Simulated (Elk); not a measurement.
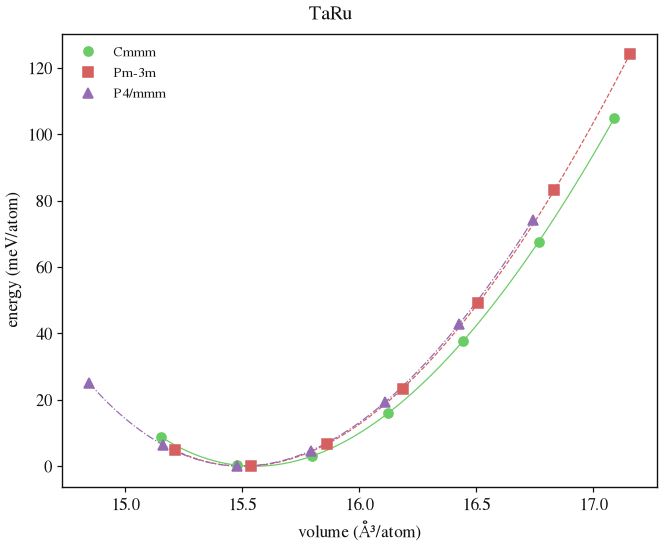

The plot gives the computed energy against volume, with one curve for each structure, for TaRu. Each energy curve has its own zero, so the curves don't rank the structures.

Calculation (Elk 11.2.3 (patched build)): all-electron LAPW DFT, no spin polarisation; energies at scaled volumes of the given cell, shape and fractions fixed, counted from the fit's minimum, third-order Birch-Murnaghan fit. Level: PBEsol.

| setting | value |
| --- | --- |
| occupations | Fermi–Dirac |
| smearing width | 0.05 eV |
| potentials | APW+lo converged |

Settings that differ: Cmmm: k mesh 10×10×7; Pm-3m: k mesh 8×8×8; P4/mmm: k mesh 9×9×8.

Note: the atomic fractions, and in a volume scan the shape, are frozen while scaling, which makes layered, chain and framework solids too stiff.

Time and hardware: 3 timed runs behind this (PBEsol single point; inputs of 2 atoms) took 5 to 28 min of wall time each, on 2 threads of various Arm Neoverse and Intel Xeon processors. Launch command: `OMP_NUM_THREADS=2 elk`. The hosts were shared, so the times are rough.
